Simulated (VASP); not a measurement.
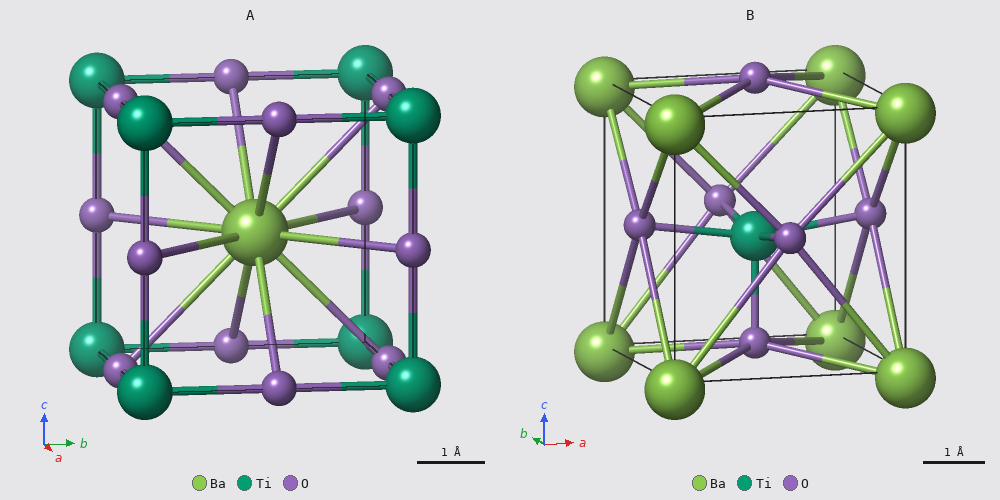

Two structures of BaTiO₃, each relaxed (cell and atoms) at zero pressure; conventional cells in solid outline, small ones repeated, each panel with its own scale. Alike in all runs: VASP 6.6.1; functional RPBE; VASP's PAW PBE potentials, release 64 (Ba_sv, Ti_sv, O); cutoff 600 eV; occupations gaussian, width 0.03 eV; no spin polarisation; no spin-orbit coupling.

Question: Name the structure in each panel.

Answer: A: cubic perovskite, Pm-3m; B: 5 atoms a cell on a primitive tetragonal lattice, P4mm.

Question: Which of these is lowest in energy, and how far above it do the others lie?

Answer: B, then A (+24 meV/atom), static energies at zero smearing.

Question: Could pressure favour another of these structures?

Answer: A is denser (13.5 against 14.3 Å³/atom), so pressure favours it. Setting PΔV equal to ΔE at fixed volumes gives a first estimate of 4.8 GPa for the crossing; compression of both forms, other phases and heat would move it.

Question: Collect the results in a table.

Answer:
| panel | space group | E − E(lowest) (meV/atom) | volume (Å³/atom) | gap (eV) |
| --- | --- | --- | --- | --- |
| B | P4mm | 0 | 14.3 | 1.79 |
| A | Pm-3m | 24 | 13.5 | 1.68 |

The starts are database entries or structure types tried for this composition, and the most stable form need not be among them. Approximate functionals can misorder forms that lie within a few tens of meV/atom, as they do the rutile and anatase forms of TiO₂. Gaps are the least found among the computed k-points, which can miss the band edges.

Caveat: semilocal functionals give gaps below the measured ones.

Time and hardware: of two timed runs behind this (RPBE cell relaxation; inputs of 5 atoms), the shorter needed 49 s of wall time and the longer 11 min, on 1 to 2 MPI ranks of Intel Xeon 6975P-C (Granite Rapids) or Intel Xeon Platinum 8488C (Sapphire Rapids). Launch command of the longer: `mpirun -np 2 vasp_std > vasp.out`. The hosts were shared with other jobs.
